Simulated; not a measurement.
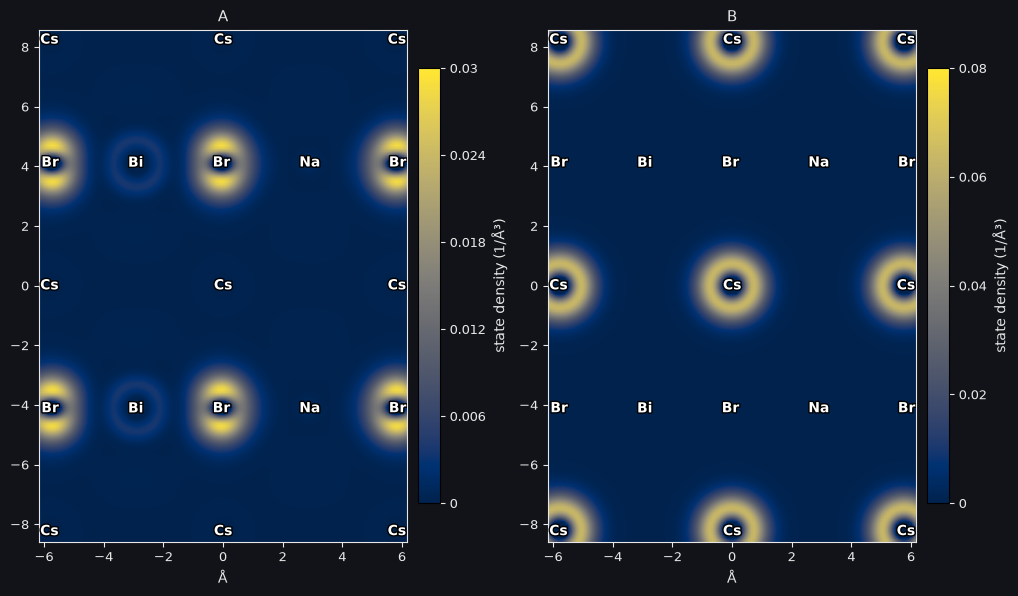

Cs₂NaBiBr₆: densities of the states in two energy windows, on the (110) plane of the conventional cell.

Space group Fm-3m. Spin-orbit coupling, left out here, splits and shifts the levels of such heavy elements, by tenths of an eV up to several eV. The cell comes from a database of computed structures, not from a measurement.

Method: DFT PBE, scalar-relativistic, plane waves, PAW.

In a PAW calculation such maps are meaningful between the atoms, not at the nuclei.

**The windows, about the valence-band maximum, are −6.73 to −6.60 eV and −0.6 to 0.0 eV. Which panel shows which?**

Panel A: −0.6 to 0.0 eV, the top of the valence band, mainly Br 4p (over 95 %).
Panel B: −6.73 to −6.60 eV, a separate group of bands, mainly Cs 5p (over 95 %).
The characters are Löwdin shares on a minimal set of atomic orbitals.

Cost of the run: 6.7 s on 2 threads of Arm Neoverse V2, on a shared host, peak memory 0.74 GiB.
